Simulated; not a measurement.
# LiBr: a jump into a vacancy on the Li sites, part 4 of 4

Aim: for LiBr, estimate the barrier for vacancy migration on the Li sites.

DFT PBEsol, scalar-relativistic, plane waves, PAW. Earlier steps stand in the parts before.

## 7. Half-way on the straight line, unrelaxed

The input, input.yaml:

```yaml
crystal:
  lattice:
    - [-2.0664122741, 3.5791310481, -6.6215844801]
    - [-2.0664122741, 3.5791310481, 6.6215844801]
    - [8.2656490963, 0.0, 0.0]
  atoms:
    - { symbol: Li, position: [0.2250422314, 0.105022579, 0.3252682835] }
    - { symbol: Li, position: [0.7324796874, 0.6112128194, 0.8361611258] }
    - { symbol: Li, position: [0.2247618794, 0.1063031091, 0.8385963696] }
    - { symbol: Li, position: [-0.063794432, 0.5542013367, 0.2499999569] }
    - { symbol: Li, position: [0.6497738733, 0.0297543308, 0.1747316788] }
    - { symbol: Li, position: [0.1361655056, 0.5177066617, 0.6614036549] }
    - { symbol: Li, position: [0.6463186755, 0.0250517534, 0.6638389413] }
    - { symbol: Br, position: [0.9231037063, 0.4142481919, 0.3348035723] }
    - { symbol: Br, position: [0.4157587636, 0.9151548147, 0.3334619042] }
    - { symbol: Br, position: [0.9174992087, 0.4172361598, 0.8337390009] }
    - { symbol: Br, position: [0.4177882579, 0.9143423817, 0.8331270071] }
    - { symbol: Br, position: [0.8322969365, 0.8316930254, 0.1665381818] }
    - { symbol: Br, position: [0.3383000548, 0.329444623, 0.1651964578] }
    - { symbol: Br, position: [0.8337602722, 0.8334971056, 0.6662610172] }
    - { symbol: Br, position: [0.3346612388, 0.3312152485, 0.666872848] }
total_charge: -1
basis:
  ecutwfc: 420
kpoints:
  mp_grid: { grid: [4, 4, 4] }
hamiltonian:
  xc: pbesol
scf:
  occupations: { method: gaussian, width: 0.05 }
output:
  forces: true
  stress: true
  eigenvalues: true
  write_density: true
  write_potential: true
  elf: true
  volumetric_format: npy
```

Started as:

```console
$ dft run input.yaml --threads 4 --pin off --max-ram 9216MiB --backend cpu --events-out ev --progress --plain --runs-dir out
```

The log of the run:

```text
Warning: RAYON_NUM_THREADS=4 ignored (pool sized by the plan → 4); use --threads N
Engine: dft, aarch64-unknown-linux-gnu
Pseudopotentials: kind: paw
Pseudopotential: Li, paw, valence charge 3, recommended cutoff 420 eV (normal), Li.paw
Pseudopotential: Br, paw, valence charge 7, recommended cutoff 420 eV (normal), Br.paw
Functional definition: PBEsol
  exchange = pbesol_x
  correlation = pbesol_c
Crystal: 15 atoms, lattice volume = 391.784 Å³
Basis set: ecut = 420 eV, 7661 PW (Γ), exchange–correlation on 108×108×120 points (8 copies of the dense FFT grid, shifted against one another)
Bands: 54, of which v1, the nominal top of the filled ones, is band 39 counted from 1 (38 counted from 0)
Symmetry: 1 space group operations
Space group: P1 (ITA 1), of the structure as read, at distance tolerance 7.3e-5 Å
k-points: 36 of 64 (time reversal used)
Non-local potential: Li, projectors of the file, l = 0: 3, l = 1: 2, l = 2: 1
Non-local potential: Br, projectors of the file, l = 0: 2, l = 1: 2, l = 2: 2
PAW form: soft (Blöchl's): semilocal exchange-correlation on the pseudo side does not see the compensation charge
PAW frozen core: Br, regenerated for the run's functional, and the local potential with it (the file was generated under x = pbe(κ = 0.804, μ = 0.2195149727645171), c = pbe(β = 0.06672455060314922))
PAW one-centre angular grid: Li, 110 points (default); XC on 64 Gauss nodes
PAW one-centre angular grid: Br, 110 points (default); XC on 64 Gauss nodes
Initial density: superposition of atomic densities (neutral atoms scaled as one to the charged cell's electrons: chi_scale 0, normalization atom), corrected by the library's trained network
Initial wavefunctions: pseudopotential atomic-orbital guess
Functional: x = pbesol(κ = 0.804, μ = 0.12345679012345678), c = pbesol(β = 0.046)
SCF iter   1: F=—  HF=-23325.665506 eV  |F-HF|=—  |Δ(HF+E_count)|=         —  Δρ=8.63e-3  dr2=4.13e-1  ethr=1.77e-3  ⟨swp⟩=10.0  Hψ=10972  notcnv=0  defer=78
preconditioner: auto → Resta (q_TF=auto, 2.085 Å⁻¹)  ε∞=2.8  [insulator: Δε(μ)=4.269 eV  Ē_g=11.285 eV  σ=0.050 eV  W_gap=1.00  n_scr=66 (ndim 8)  ℏωp=15.0 eV  f_vac=0.038  D(μ)=0.00/eV (n_scr^D=0)  ε∞_Penn≈2.8]
SCF iter   2: F=—  HF=-23325.537794 eV  |F-HF|=—  |Δ(HF+E_count)|=   1.28e-1  Δρ=4.05e-3  dr2=1.00e-1  ethr=5.29e-4  ⟨swp⟩=3.0  Hψ=3907  notcnv=0  defer=289
SCF iter   3: F=—  HF=-23325.500035 eV  |F-HF|=—  |Δ(HF+E_count)|=   3.78e-2  Δρ=7.33e-4  dr2=5.67e-3  ethr=1.29e-4  ⟨swp⟩=2.0  Hψ=3059  notcnv=0  defer=289
SCF iter   4: F=—  HF=-23325.499655 eV  |F-HF|=—  |Δ(HF+E_count)|=   3.80e-4  Δρ=2.54e-4  dr2=5.36e-4  ethr=7.27e-6  ⟨swp⟩=2.1  Hψ=3435  notcnv=0  defer=286
SCF iter   5: F=—  HF=-23325.499812 eV  |F-HF|=—  |Δ(HF+E_count)|=   1.57e-4  Δρ=8.11e-5  dr2=3.21e-5  ethr=6.87e-7  ⟨swp⟩=2.0  Hψ=2558  notcnv=0  defer=286
SCF iter   6: F=—  HF=-23325.499905 eV  |F-HF|=—  |Δ(HF+E_count)|=   9.25e-5  Δρ=1.52e-5  dr2=1.46e-6  ethr=4.12e-8  ⟨swp⟩=2.0  Hψ=2642  notcnv=0  defer=286
SCF iter   7: F=—  HF=-23325.499907 eV  |F-HF|=—  |Δ(HF+E_count)|=   2.22e-6  Δρ=4.56e-6  dr2=1.54e-7  ethr=1.87e-9  ⟨swp⟩=2.0  Hψ=2537  notcnv=0  defer=286
SCF iter   8: F=-23325.499907 eV  HF=-23325.499907 eV  |F-HF|=1.26e-8  |Δ(HF+E_count)|=   3.21e-7  Δρ=1.15e-6  dr2=7.97e-9  ethr=1.28e-10  ⟨swp⟩=22.4  Hψ=17585  notcnv=0
SCF 1 converged in 8 iterations: F = -23325.499907 eV  dr2 = 7.97e-9
SCF converged after 8 iterations
Free energy (F): -23325.499907 eV
Harris-Foulkes:  -23325.499907 eV  (|F-HF|=1.26e-8)
Internal energy: -23325.499907 eV  (E = F + TS)
E sigma→0 (E₀):  -23325.499907 eV
Fermi energy:    2.743339 eV
--- Per-component energies (eV) ---
  E_band       = -853.085968
  E_kinetic    = 1245.109031
  E_local      = -3011.663429  (includes V_loc(G=0)·N_el)
  E_nonlocal   = 340.233216
  E_hartree    = 846.976526
  E_xc         = -2181.317517
  E_vxc        = -945.345766  (∫ρ·V_xc dr)
  E_paw        = -17760.421881  (= ΣΔE_a)
  E_vpaw       = -175.372140  (= ΣTr[D̂ρ^β])
  E_aug_tail   = 0.000125  (compensation charges beyond the density's cutoff)
  E_ewald      = -2805.154140
  E_core_change = 0.738163  (= ΣΔE_core)
  E_smearing   = -0.000000  (= −TS)
  E_closure    = 0.000000  (closes the sum)
  E_deformation_potential = -8.561371  (in the stress; not in F)
  Σ components = -23325.499907   (vs F -23325.499907, Δ=0.00e0)
--- Forces (eV/Å), atoms counted from 1 ---
  atom   1  Li    -0.20559984     0.19799015     0.00537954
  atom   2  Li    -0.19698109     0.02649254     0.03825952
  atom   3  Li     0.18747864    -0.01152179     0.14996270
  atom   4  Li   -19.50831134    10.50143820    16.03917661
  atom   5  Li     0.10705038    -0.29101735    -0.00564737
  atom   6  Li     0.27472339     0.07123141    -0.13018826
  atom   7  Li    -0.04100102     0.00519239    -0.09684581
  atom   8  Br    19.00796748   -10.23208645   -15.70548500
  atom   9  Br     0.09517345    -0.11964172     0.09785622
  atom  10  Br     0.14966851    -0.01185020     0.11986950
  atom  11  Br    -0.02043452    -0.00009672    -0.05509933
  atom  12  Br     0.12528413    -0.05253249    -0.33170369
  atom  13  Br     0.00724340    -0.08927579    -0.14601555
  atom  14  Br     0.03241711     0.02104919    -0.03031566
  atom  15  Br    -0.01469150    -0.01536394     0.05078591
  max |Σ_I F_I| component: 1.28e-5 eV/Å
--- Stress (GPa, compression-positive) ---
        6.727314      -4.077286      -6.771579
       -4.077286       1.277158       3.671793
       -6.771579       3.671793       3.996350
  P = ⅓ Tr σ = 4.0003 GPa (40.003 kbar)
--- Band table (eV; the first three rows and the last of 36) ---
  k-point 0: bands = ["-45.4897", "-43.5123", "-43.4854", "-43.1010", "-43.0554", "-42.8630", "-42.8254", "-13.4484", "-13.0008", "-12.8331", "-12.7554", "-12.5569", "-12.4065", "-12.1812", "-11.4629", "-2.6927", "-2.2949", "-2.1513", "-2.0587", "-1.9126", "-1.7612", "-1.4329", "-1.3317", "-1.2360", "-1.0739", "-0.8548", "-0.7309", "-0.6973", "-0.6631", "-0.5170", "-0.4973", "-0.3759", "-0.1888", "-0.1225", "-0.0746", "0.0478", "0.3939", "0.6776", "0.8316", "4.6550", "6.0537", "6.1191", "6.2254", "6.4264", "6.6987", "6.8084", "6.9724", "7.3666", "8.0297", "8.1499", "8.4545", "8.5195", "8.7620", "8.9079"]
  k-point 1: bands = ["-45.4897", "-43.5123", "-43.4854", "-43.1010", "-43.0554", "-42.8630", "-42.8254", "-13.4456", "-12.9982", "-12.8259", "-12.7668", "-12.5542", "-12.4124", "-12.1812", "-11.4646", "-2.5844", "-2.2181", "-2.0762", "-1.9528", "-1.8490", "-1.6803", "-1.5802", "-1.4091", "-1.2195", "-1.0547", "-0.9132", "-0.8298", "-0.7766", "-0.6820", "-0.5577", "-0.4874", "-0.4208", "-0.2403", "-0.1528", "-0.1009", "-0.0184", "0.2303", "0.6412", "0.7918", "5.0648", "6.1969", "6.3986", "6.5592", "6.6662", "6.8232", "7.0080", "7.2634", "7.4982", "8.0438", "8.2149", "8.5279", "8.5940", "8.7991", "8.9529"]
  k-point 2: bands = ["-45.4897", "-43.5123", "-43.4854", "-43.1010", "-43.0554", "-42.8630", "-42.8254", "-13.4428", "-12.9955", "-12.8132", "-12.7838", "-12.5513", "-12.4184", "-12.1812", "-11.4662", "-2.4385", "-2.0625", "-2.0229", "-1.9021", "-1.7834", "-1.7479", "-1.4980", "-1.4253", "-1.2886", "-1.1767", "-0.9984", "-0.9037", "-0.7448", "-0.6719", "-0.6480", "-0.5450", "-0.4519", "-0.3476", "-0.1670", "-0.1118", "0.0007", "0.0151", "0.6003", "0.7803", "5.7491", "5.9764", "6.7402", "6.8963", "6.9227", "7.1244", "7.3383", "7.6149", "7.8149", "8.0718", "8.1678", "8.4003", "8.6045", "8.6479", "8.7815"]
  k-point 35: bands = ["-45.4897", "-43.5123", "-43.4854", "-43.1010", "-43.0554", "-42.8630", "-42.8254", "-13.4435", "-12.9721", "-12.8245", "-12.7800", "-12.5551", "-12.4255", "-12.1892", "-11.4707", "-2.4667", "-1.9119", "-1.8453", "-1.8354", "-1.7001", "-1.5827", "-1.4448", "-1.4002", "-1.2541", "-1.1740", "-1.0243", "-0.8856", "-0.8500", "-0.7865", "-0.6848", "-0.6062", "-0.5492", "-0.4248", "-0.2912", "-0.2559", "-0.1145", "0.0478", "0.4428", "0.6519", "6.0591", "6.1206", "6.4964", "6.7541", "6.9443", "7.1726", "7.6610", "7.8318", "7.8554", "8.1867", "8.4309", "8.4419", "8.5736", "8.6626", "8.8398"]
```

Run time: 22 s. Hardware: 4 threads of Arm Neoverse V2, shared host; peak memory 1.1 GiB.

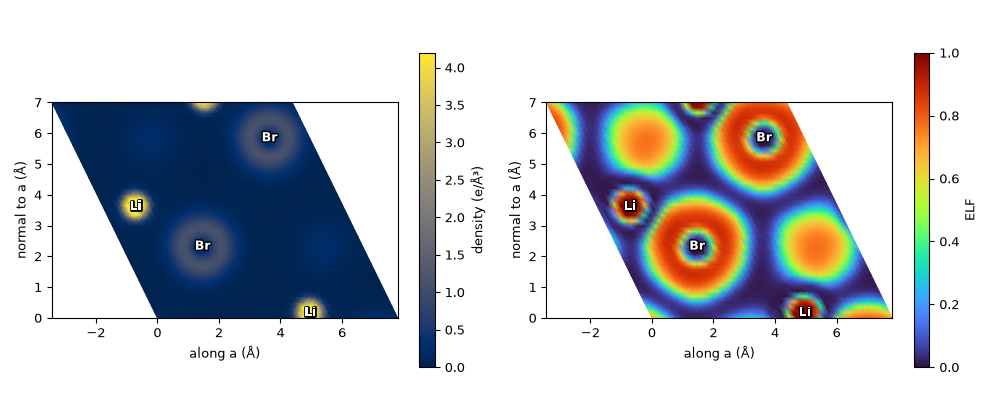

Density (left) and ELF (right) in a lattice plane of the grid's cell (edges 7.81 and 7.81 Å, at 0.661 of the third edge), which holds Li and Br. Only atoms in the plane are labelled; the density scale stops at 4.20 e/Å³. Both are smooth fields of the valence electrons: close to the nuclei they are not physical.

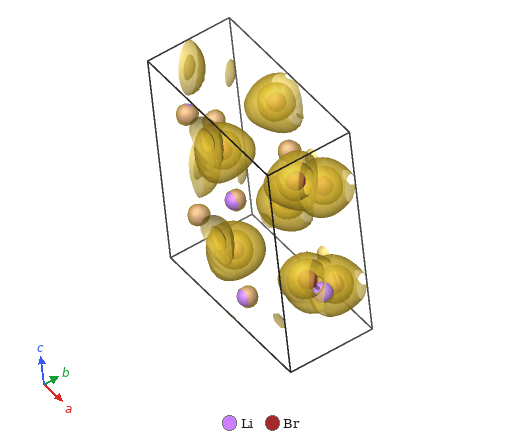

Surface of ELF = 0.84, drawn in one cell.

Maxima of ELF outside the ion cores: 0.92 beside Br, off the lines to its neighbours, 0.8 Å from Br; 0.90 in the shell around Br, 0.9 Å from Br.

## 8. Variant: n_extra_bands 4, eigensolver.kind davidson

input.yaml, as its differences from that of step 7:

```diff
@@ -30,9 +30,7 @@
   occupations: { method: gaussian, width: 0.05 }
+  n_extra_bands: 4
+  eigensolver: { kind: davidson }
 output:
   forces: true
+  eigenvalues: true
   stress: true
-  eigenvalues: true
-  write_density: true
-  write_potential: true
-  elf: true
-  volumetric_format: npy
```

Started as:

```console
$ dft run input.yaml --threads 4 --pin off --max-ram 9216MiB --backend cpu --events-out ev --progress --plain --runs-dir out
```

The log of the run, cut to the lines that bear on the results:

```text
Warning: RAYON_NUM_THREADS=4 ignored (pool sized by the plan → 4); use --threads N
scf.n_extra_bands = 4 over 39 filled bands (N_el = 78.0): the run solves 43 bands
[...]
[... 4 set-up lines as earlier in the session ...]
[...]
Crystal: 15 atoms, lattice volume = 391.784 Å³
[...]
  atom   5  Li     0.10704856    -0.29101655    -0.00564842
  atom   6  Li     0.27471813     0.07123311    -0.13019620
  atom   7  Li    -0.04100031     0.00518967    -0.09685880
  atom   8  Br    19.00797155   -10.23208494   -15.70548165
[...]
--- Stress (GPa, compression-positive) ---
        6.727152      -4.077272      -6.771572
       -4.077272       1.277016       3.671799
       -6.771573       3.671800       3.996184
  P = ⅓ Tr σ = 4.0001 GPa (40.001 kbar)
--- Band table (eV; the first three rows and the last of 36) ---
[...]
```

It took 20 s on 4 threads of Arm Neoverse V2, shared host; peak memory 0.95 GiB.

```tsv
run	ending	energy change	pressure (GPa)	gap (eV)	force (eV/Å)	cycles	time
step 7	converged	0	4.0	3.82	27.35	8	22 s
variant	converged	0.0 meV/atom	4.0	3.82	27.35	8	20 s
```

Energy and cycle count are those of the reference, so the change (band count and solver) left the result and the number of cycles as they were.

## 9. Band of images

The two relaxed ends go in as crystal.atoms and final_atoms; 3 inner images and the ends make 5 in all. The order of the saddle is not checked (order_check: false).

The input, input.yaml:

```yaml
crystal:
  lattice:
    - [-2.0664122741, 3.5791310481, -6.6215844801]
    - [-2.0664122741, 3.5791310481, 6.6215844801]
    - [8.2656490963, 0.0, 0.0]
  atoms:
    - { symbol: Li, position: [0.214920963, 0.1068859172, 0.3218068802] }
    - { symbol: Li, position: [0.7332048651, 0.6197780832, 0.8379201862] }
    - { symbol: Li, position: [0.218142103, 0.1047153211, 0.8379201862] }
    - { symbol: Li, position: [0.14684069, 0.5148364864, 0.1712702269] }
    - { symbol: Li, position: [0.6564337405, 0.0244295369, 0.1712702269] }
    - { symbol: Li, position: [0.1421091383, 0.5186182989, 0.6607274372] }
    - { symbol: Li, position: [0.647352503, 0.0182455071, 0.6655980101] }
    - { symbol: Br, position: [0.9242064332, 0.4107165023, 0.3349229354] }
    - { symbol: Br, position: [0.4146131996, 0.9176263997, 0.3322395993] }
    - { symbol: Br, position: [0.9185335979, 0.4174819666, 0.8340228294] }
    - { symbol: Br, position: [0.4165408628, 0.9154892315, 0.8340228294] }
    - { symbol: Br, position: [0.8322202194, 0.8279991875, 0.165315847] }
    - { symbol: Br, position: [0.3373166594, 0.3330956275, 0.165315847] }
    - { symbol: Br, position: [0.8330097815, 0.8335352005, 0.6665449819] }
    - { symbol: Br, position: [0.336804436, 0.3309642075, 0.6677686436] }
total_charge: -1
basis:
  ecutwfc: 420
kpoints:
  mp_grid: { grid: [4, 4, 4] }
hamiltonian:
  xc: pbesol
scf:
  occupations: { method: gaussian, width: 0.05 }
output:
  forces: true
neb:
  images: 3
  f_tol: 0.05
  max_iterations: 60
  order_check: false
  final_atoms:
    - { symbol: Li, position: [0.2351634998, 0.1031592408, 0.3287296868] }
    - { symbol: Li, position: [0.7317545097, 0.6026475557, 0.8344020653] }
    - { symbol: Li, position: [0.2313816559, 0.1078908971, 0.839272553] }
    - { symbol: Li, position: [-0.274429554, 0.593566187, 0.3287296868] }
    - { symbol: Li, position: [0.643114006, 0.0350791247, 0.1781931307] }
    - { symbol: Li, position: [0.1302218728, 0.5167950246, 0.6620798726] }
    - { symbol: Li, position: [0.645284848, 0.0318579997, 0.6620798726] }
    - { symbol: Br, position: [0.9220009795, 0.4177798816, 0.3346842092] }
    - { symbol: Br, position: [0.4169043276, 0.9126832297, 0.3346842092] }
    - { symbol: Br, position: [0.9164648195, 0.4169903529, 0.8334551724] }
    - { symbol: Br, position: [0.419035653, 0.9131955318, 0.8322311848] }
    - { symbol: Br, position: [0.8323736535, 0.8353868632, 0.1677605167] }
    - { symbol: Br, position: [0.3392834501, 0.3257936184, 0.1650770685] }
    - { symbol: Br, position: [0.8345107629, 0.8334590107, 0.6659770524] }
    - { symbol: Br, position: [0.3325180416, 0.3314662895, 0.6659770524] }
  climbing: immediate
```

Started as:

```console
$ dft run input.yaml --threads 4 --pin off --max-ram 9216MiB --backend cpu --events-out ev --progress --plain --runs-dir out
```

The log of the run, cut to the lines that bear on the results:

```text
Warning: neb: disabling space-group detection — the band's intermediate images generally break the endpoint symmetry, so no spatial operation reduces the k-mesh or symmetrises the density, except that a semilocal band can use its path's symmetry ahead of convergence; time reversal is [...]
Warning: RAYON_NUM_THREADS=4 ignored (pool sized by the plan → 4); use --threads N
[...]
[... 3 set-up lines as earlier in the session ...]
[...]
NSCF: frozen V_eff on 36 k-points
NEB image 4
[...]
NSCF: frozen V_eff on 36 k-points
NEB end point (image 0): max|allowed force component| = 1.514e-2 eV/Å (the criterion of neb.relax_end_points is 1.000e-2)
NEB end point (image 4): max|allowed force component| = 1.514e-2 eV/Å (the criterion of neb.relax_end_points is 1.000e-2)
NEB image 1
[...]
NEB image 2
[...]
NEB image 3
[...]
NEB iter   1: max|band force component| = 1.942e1 eV/Å  barrier→ = 7.3787 eV  barrier← = 7.3787 eV  CI = image 2  Δτ_max = 0.1979 Å  (36 SCF iters)
NEB image 1
[...]
NEB image 2
[...]
NEB image 3
[...]
SCF iter   3: F=—  HF=-23331.816647 eV  |F-HF|=—  |Δ(HF+E_count)|=   3.54e-3  Δρ=3.95e-4  dr2=5.63e-4  ethr=2.04e-5  ⟨swp⟩=2.2  Hψ=2945  notcnv=0
```

## 10. The log goes on: band between the two ends

The log, continued, cut to the lines that bear on the results:

```text
SCF iter   4: F=—  HF=-23331.816980 eV  |F-HF|=—  |Δ(HF+E_count)|=   3.33e-4  Δρ=7.54e-5  dr2=3.32e-5  ethr=7.22e-7  ⟨swp⟩=2.2  Hψ=2909  notcnv=0
[...]
NEB iter   2: max|band force component| = 1.253e1 eV/Å  barrier→ = 4.5110 eV  barrier← = 4.5110 eV  CI = image 2  Δτ_max = 0.1984 Å  (20 SCF iters)
[...]
    - { symbol: Br, position: [0.4085058002719819, 0.8992287972303425, 0.8408199151925471] }
    - { symbol: Br, position: [0.8390068387559196, 0.8497208230075971, 0.15498164738708287] }
    - { symbol: Br, position: [0.40819787443062905, 0.3496344334528291, 0.175764645258485] }
    - { symbol: Br, position: [0.840173473838494, 0.8555254571139989, 0.6648205362449985] }
    - { symbol: Br, position: [0.3347059500986366, 0.33243236787160046, 0.676478121079694] }
```

It took 12 min on 4 threads of Arm Neoverse V2, shared host; peak memory 2.8 GiB.

## 11. The path

By iteration (highest image above the first end):

```tsv
iteration	largest band force (eV/Å)	highest image (eV)
1	19.422	7.379
2	12.532	4.511
3	8.359	2.847
4	6.344	2.027
5	3.835	1.198
6	2.349	0.740
7	1.154	0.414
8	4.095	0.341
9	2.197	0.370
10	0.803	0.402
11	0.283	0.439
12	0.338	0.433
13	0.182	0.404
14	0.064	0.389
15	0.020	0.385
```

The final band; the path length counts the moves of all atoms, and energies start from image 0:

```tsv
image	path (Å)	energy (eV)	atom 4: x, y, z (Å)
0	0.000	0.000	0.05, 2.37, 2.44
1	0.928	0.176	0.17, 2.27, 3.22
2	1.855	0.263	0.32, 2.13, 4.03
3	2.783	0.385	0.57, 1.52, 4.54
4	4.979	0.000	2.06, 1.14, 5.75
```

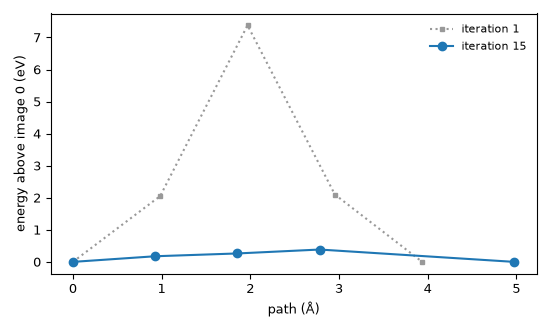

Energy along the first and the last band; lines join the images.

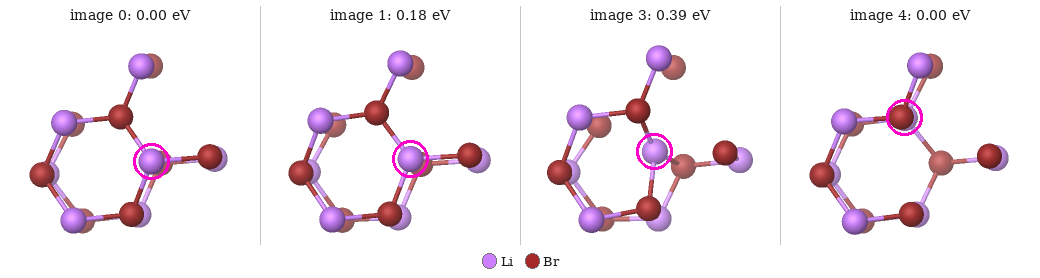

Images of the last band. Atom 4 is ringed. Each atom of the cell is drawn once, at one copy chosen for all pictures, so bonds across the cell's faces may be missing.

The highest image, positions (Å) and true forces (eV/Å):

```xyz
15
Lattice="-2.066 3.579 -6.622 -2.066 3.579 6.622 8.266 0.000 0.000" Properties=species:S:1:pos:R:3:forces:R:3 pbc="T T T" image=3
Li    1.915    1.363   -0.655    0.005    0.000    0.007
Li    3.965    4.817   -0.599   -0.007   -0.002   -0.009
Li    6.326    1.204   -0.803   -0.003   -0.005   -0.005
Li    0.573    1.522    4.537    0.026   -0.002   -0.006
Li    0.256    2.251   -3.975   -0.010    0.001    0.020
Li    4.444    2.298    2.503    0.001    0.003   -0.001
Li    4.165    2.294   -4.041    0.009    0.007    0.001
Br    0.273    4.711   -3.670    0.000   -0.004   -0.004
Br    0.176    4.576    3.470   -0.004   -0.002    0.001
Br    4.390    4.669   -3.117   -0.011   -0.007    0.005
Br    4.248    4.681    3.249    0.010    0.003    0.010
Br   -2.209    6.044    0.071   -0.004    0.006   -0.009
Br   -0.113    2.712   -0.388   -0.003    0.001   -0.010
Br    1.991    6.069    0.102   -0.003    0.002   -0.002
Br    4.213    2.388   -0.015   -0.007   -0.001    0.003
```

## 12. What came out

This closing draws on all 4 parts.

| quantity | value |
| --- | --- |
| half-way point above the relaxed vacancy | 0.00 eV (the atom slid off) |
| straight-line midpoint, unrelaxed | 7.38 eV |
| highest image above the first end | 0.385 eV |
| above the second end | 0.385 eV |
| second end above the first | 0.000 eV |
| iterations | 15 |
| step 6, run with symmetry.detect false (against step 5) | 0.0 meV/atom |
| step 8, run with n_extra_bands 4, eigensolver.kind davidson (against step 7) | 0.0 meV/atom |

Symmetry does not hold the atom half-way: it slid along the path while relaxing, so that start gives no barrier. The barrier reads 0.39 eV, 15 times kT at 300 K; it still moved by 0.003 eV in the last iteration, at the loose tolerance of 0.05 eV/Å. Both ends have the same energy, as equivalent structures must. That the top is a first-order saddle was not checked. A cell of 15 atoms lets the vacancy feel its images, and no correction for its charge of -1 is applied. Where forces pass 15 eV/Å atoms stand far too close, the PAW spheres overlap strongly and those numbers are rough.
